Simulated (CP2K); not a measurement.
## Single-point calculation of AlP

System: AlP (F-43m, 2 atoms in the cell).
Method: with the settings of its input (CP2K 2026.2).

The structure derives from an entry of the Crystallography Open Database. The geometry comes from this level: r2SCAN. It belongs to a series of runs on one base structure; here: XC_FUNCTIONAL = PADE.

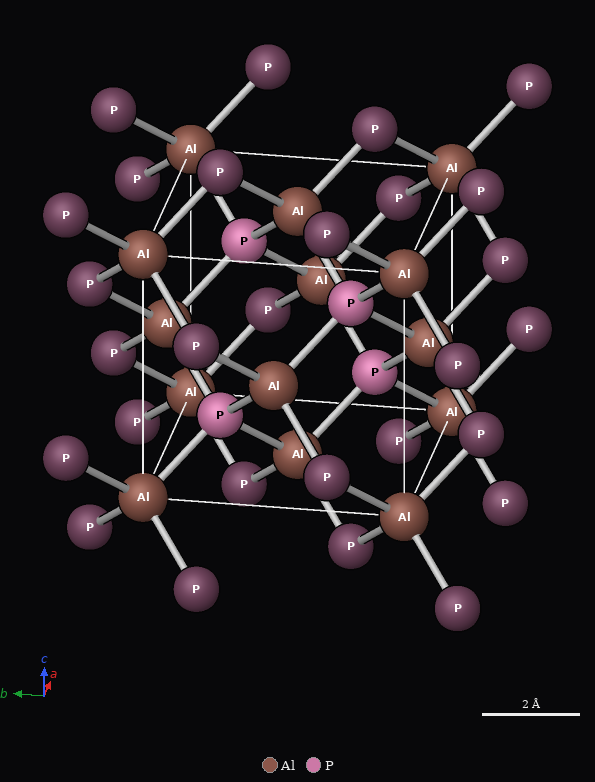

*The structure as given in the input (ball-and-stick view of the cell 4 times as large as that of the calculation, set on its symmetry axes, seen at an oblique angle; neighbours outside the cell are drawn fainter).*

Input
```
&GLOBAL
 PROJECT run
 RUN_TYPE ENERGY_FORCE
 PRINT_LEVEL LOW
&END GLOBAL
&FORCE_EVAL
 METHOD QS
 STRESS_TENSOR ANALYTICAL
 &DFT
  BASIS_SET_FILE_NAME BASIS_MOLOPT
  POTENTIAL_FILE_NAME GTH_POTENTIALS
  &QS
   EXTRAPOLATION USE_GUESS
  &END QS
  &MGRID
   CUTOFF 350
   REL_CUTOFF 50
  &END MGRID
  &XC
   &XC_FUNCTIONAL PADE
   &END XC_FUNCTIONAL
  &END XC
  &KPOINTS
   SCHEME MONKHORST-PACK 5 5 5
   SYMMETRY F
   FULL_GRID F
  &END KPOINTS
  &SCF
   ADDED_MOS 8
   EPS_SCF 1e-6
   MAX_SCF 80
   &DIAGONALIZATION
   &END DIAGONALIZATION
   &MIXING
    METHOD BROYDEN_MIXING
    ALPHA 0.3
   &END MIXING
   &SMEAR
    METHOD FERMI_DIRAC
    ELECTRONIC_TEMPERATURE [K] 232
   &END SMEAR
   &PRINT
    &ITERATION_INFO
    &END ITERATION_INFO
   &END PRINT
  &END SCF
  &PRINT
   &BAND_STRUCTURE
    FILE_NAME bands.bs
    ADDED_MOS 6
    &KPOINT_SET
     UNITS B_VECTOR
     SPECIAL_POINT 0.00000000 0.00000000 0.00000000
     NPOINTS 0
    &END KPOINT_SET
    &KPOINT_SET
     UNITS B_VECTOR
     SPECIAL_POINT -0.50000000 -0.50000000 0.00000000
     NPOINTS 0
    &END KPOINT_SET
    &KPOINT_SET
     UNITS B_VECTOR
     SPECIAL_POINT -0.37500000 -0.37500000 0.25000000
     NPOINTS 0
    &END KPOINT_SET
    &KPOINT_SET
     UNITS B_VECTOR
     SPECIAL_POINT -0.37500000 0.00000000 0.37500000
     NPOINTS 0
    &END KPOINT_SET
    &KPOINT_SET
     UNITS B_VECTOR
     SPECIAL_POINT 0.00000000 0.00000000 0.50000000
     NPOINTS 0
    &END KPOINT_SET
    &KPOINT_SET
     UNITS B_VECTOR
     SPECIAL_POINT -0.50000000 -0.25000000 0.25000000
     NPOINTS 0
    &END KPOINT_SET
    &KPOINT_SET
     UNITS B_VECTOR
     SPECIAL_POINT 0.00000000 0.50000000 0.50000000
     NPOINTS 0
    &END KPOINT_SET
   &END BAND_STRUCTURE
  &END PRINT
 &END DFT
 &SUBSYS
  &CELL
   A 3.87389976 0.00000000 0.00000000
   B 1.93694988 3.35489561 0.00000000
   C 1.93694988 1.11829854 3.16302591
  &END CELL
  &COORD
   SCALED
   Al -0.00000000 0.00000000 0.00000000
   P 0.25000000 0.25000000 0.25000000
  &END COORD
  &KIND Al
   BASIS_SET DZVP-MOLOPT-SR-GTH
   POTENTIAL GTH-PBE
  &END KIND
  &KIND P
   BASIS_SET DZVP-MOLOPT-SR-GTH
   POTENTIAL GTH-PBE
  &END KIND
 &END SUBSYS
 &PRINT
  &STRESS_TENSOR
  &END STRESS_TENSOR
  &FORCES
  &END FORCES
 &END PRINT
&END FORCE_EVAL
```

Launched with:
```bash
cp2k.psmp -i run.inp
```

Log
```
78rlkj

 CP2K| version string:                                       CP2K version 2026.2
 CP2K|            td4 dftd4_v4_2 s_dftd3 mctc-lib tblite sirius libvori libbqb l
 CP2K|            libvdwxc hdf5 trexio greenx
 CP2K| Input file name                                                   run.inp

 GLOBAL| Force Environment number                                              1
 GLOBAL| Cholesky decomposition library                                ScaLAPACK
 GLOBAL| Direct generalized diagonalization requested                          F
 GLOBAL| Matrix multiplication library                                 ScaLAPACK

 GENERATE|  Preliminary Number of Bonds generated:                             0
 GENERATE|  Achieved consistency in connectivity generation.

 *******************************************************************************
 *******************************************************************************
 **                                                                           **
 **     #####                         ##              ##                      **
 **    ##   ##            ##          ##              ##                      **
 **   ##     ##                       ##            ######                    **
 **   ##     ##  ##   ##  ##   #####  ##  ##   ####   ##    #####    #####    **
 **   ##     ##  ##   ##  ##  ##      ## ##   ##      ##   ##   ##  ##   ##   **
 **   ##  ## ##  ##   ##  ##  ##      ####     ###    ##   ######   ######    **
 **    ##  ###   ##   ##  ##  ##      ## ##      ##   ##   ##       ##        **
 **     #######   #####   ##   #####  ##  ##  ####    ##    #####   ##        **
 **           ##                                                    ##        **
 **                                                                           **
 **                                                ... make the atoms dance   **
 **                                                                           **
 **                      J. Chem. Phys. 152, 194103 (2020)                    **
 **                                                                           **
 *******************************************************************************

 TOTAL NUMBERS AND MAXIMUM NUMBERS

  Total number of            - Atomic kinds:                                   2
                             - Atoms:                                          2
                             - Shell sets:                                     2
                             - Shells:                                        10
                             - Primitive Cartesian functions:                  8
                             - Cartesian basis functions:                     28
                             - Spherical basis functions:                     26

  Maximum angular momentum of- Orbital basis functions:                        2
                             - Local part of the GTH pseudopotential:          0
                             - Non-local part of the GTH pseudopotential:      2

 SCF PARAMETERS         Density guess:                                    ATOMIC
                        --------------------------------------------------------
                        max_scf:                                              80
                        max_scf_history:                                       0
                        max_diis:                                              4
                        --------------------------------------------------------
                        eps_scf:                                        1.00E-06
                        eps_scf_history:                                0.00E+00
                        eps_diis:                                       1.00E-01
                        eps_eigval:                                     1.00E-05
                        --------------------------------------------------------
                        level_shift [a.u.]:                             0.000000
                        added MOs                                         8    0
                        --------------------------------------------------------
                        Mixing method:                            BROYDEN_MIXING
                                                charge density mixing in g-space
                        --------------------------------------------------------
                        Smear method:                                FERMI_DIRAC
                        Electronic temperature [K]:                        232.0
                        Electronic temperature [a.u.]:                  7.35E-04
                        Accuracy threshold:                             1.00E-10
                        --------------------------------------------------------
                        No outer SCF

 Extrapolation method: initial_guess

 Number of electrons:                                                          8
 Number of occupied orbitals:                                                  4
 Number of molecular orbitals:                                                12

 Number of orbital functions:                                                 26
 Number of independent orbital functions:                                     26

 SCF WAVEFUNCTION OPTIMIZATION

  ------------------------------------------------------------------------------
     1 NoMix/Diag. 0.30E+00    0.4     1.32516274        -8.7743866923 -8.77E+00
     2 Broy./Diag. 0.30E+00    0.5     0.07104884        -8.5433758155  2.31E-01
     3 Broy./Diag. 0.30E+00    0.5     0.07986491        -8.6494492748 -1.06E-01
     4 Broy./Diag. 0.30E+00    0.5     0.00785204        -8.6990045245 -4.96E-02
     5 Broy./Diag. 0.30E+00    0.6     0.00066012        -8.6912470771  7.76E-03
     6 Broy./Diag. 0.30E+00    0.6     0.00047224        -8.6875632954  3.68E-03
     7 Broy./Diag. 0.30E+00    0.6     0.00000728        -8.6871474574  4.16E-04
     8 Broy./Diag. 0.30E+00    0.6     0.00001542        -8.6872337844 -8.63E-05
     9 Broy./Diag. 0.30E+00    0.6     0.00000380        -8.6872514849 -1.77E-05
    10 Broy./Diag. 0.30E+00    0.6     0.00000035        -8.6872584533 -6.97E-06

  *** SCF run converged in    10 steps ***

  Electronic density on regular grids:         -8.0000000000        0.0000000000
  Core density on regular grids:                7.9999999985       -0.0000000015
  Total charge density on r-space grids:       -0.0000000015
  Total charge density g-space grids:          -0.0000000015

  Overlap energy of the core charge distribution:               0.00000000000791
  Self energy of the core charge distribution:                -22.04275582233095
  Core Hamiltonian energy:                                      4.71468935019256
  Hartree energy:                                              11.11395446873911
  Exchange-correlation energy:                                 -2.47314644989352
  Electronic entropic energy:                                  -0.00000000000000
  Fermi energy:                                                 0.18682599084638

  Total energy:                                                -8.68725845328488
  Total energy (extrapolated to T->0):                         -8.68725845328488

 KPOINTS| Band Structure Calculation
 KPOINTS| Number of k-point sets                                               7
 KPOINTS| Number of added MOs/bands                                            6
 KPOINTS| Number of k-points in set    1                                       1
 KPOINTS| In units of b-vector [2pi/Bohr]
 KPOINTS| Special point     1 not specifi     0.000000     0.000000     0.000000
 KPOINTS| Time for k-point line                                            0.004
 KPOINTS| Number of k-points in set    2                                       1
 KPOINTS| In units of b-vector [2pi/Bohr]
 KPOINTS| Special point     1 not specifi    -0.500000    -0.500000     0.000000
 KPOINTS| Time for k-point line                                            0.003
 KPOINTS| Number of k-points in set    3                                       1
 KPOINTS| In units of b-vector [2pi/Bohr]
 KPOINTS| Special point     1 not specifi    -0.375000    -0.375000     0.250000
 KPOINTS| Time for k-point line                                            0.003
 KPOINTS| Number of k-points in set    4                                       1
 KPOINTS| In units of b-vector [2pi/Bohr]
 KPOINTS| Special point     1 not specifi    -0.375000     0.000000     0.375000
 KPOINTS| Time for k-point line                                            0.003
 KPOINTS| Number of k-points in set    5                                       1
 KPOINTS| In units of b-vector [2pi/Bohr]
 KPOINTS| Special point     1 not specifi     0.000000     0.000000     0.500000
 KPOINTS| Time for k-point line                                            0.003
 KPOINTS| Number of k-points in set    6                                       1
 KPOINTS| In units of b-vector [2pi/Bohr]
 KPOINTS| Special point     1 not specifi    -0.500000    -0.250000     0.250000
 KPOINTS| Time for k-point line                                            0.003
 KPOINTS| Number of k-points in set    7                                       1
 KPOINTS| In units of b-vector [2pi/Bohr]
 KPOINTS| Special point     1 not specifi     0.000000     0.500000     0.500000
 KPOINTS| Time for k-point line                                            0.003

 ENERGY| Total FORCE_EVAL ( QS ) energy [hartree]             -8.687260293833685

 FORCES| Atomic forces [hartree/bohr]
 FORCES|   Atom     x               y               z               |f|
 FORCES|      1 -1.41705953E-11 -1.07498905E-08  8.53818695E-08   8.60559352E-08
 FORCES|      2  3.67426222E-11  1.07628962E-08 -8.53721617E-08   8.60479359E-08
 FORCES| Sum     2.25720269E-11  1.30057560E-11  9.70779087E-12
 FORCES| Total atomic force                                       2.78008506E-11

 STRESS| Analytical stress tensor [bar]
 STRESS|                        x                   y                   z
 STRESS|      x        1.13497408452E+04   2.03986368120E-04   1.44242704657E-04
 STRESS|      y        2.03986368120E-04   1.13506745621E+04  -1.24875688853E-01
 STRESS|      z        1.44242704657E-04  -1.24875688853E-01   1.13499150700E+04
 STRESS| 1/3 Trace                                             1.13501101591E+04
 STRESS| Determinant                                           1.46217794535E+12

 STRESS| Eigenvectors and eigenvalues of the analytical stress tensor [bar]
 STRESS|                        1                   2                   3
 STRESS| Eigenvalues   1.13497408449E+04   1.13498950651E+04   1.13506945673E+04
 STRESS|      x           0.999999340896      0.001132757093      0.000187267695
 STRESS|      y          -0.000364093093      0.158182992071      0.987409746992
 STRESS|      z          -0.001088872830      0.987409164369     -0.158183300241
```

Summary

```json
{"quantity": "outcome", "value": "converged"}
{"quantity": "space group (tolerance 0.01 Å)", "value": "F-43m (216)"}
{"quantity": "electrons treated", "value": "8"}
{"quantity": "free energy", "value": "−236.3924 eV"}
{"quantity": "band gap", "value": "1.43 eV"}
{"quantity": "pressure", "value": "1.14 GPa"}
{"quantity": "largest force (length of the vector)", "value": "under 0.001 eV/Å"}
{"quantity": "hardware", "value": "2 threads of AMD EPYC (Zen 3), 24 GiB of memory available, shared host"}
{"quantity": "wall time", "value": "7.9 s (CPU time 14 s)"}
{"quantity": "peak memory", "value": "0.25 GiB"}
```

Remarks

Settings noted for this run: XC_FUNCTIONAL = PADE.
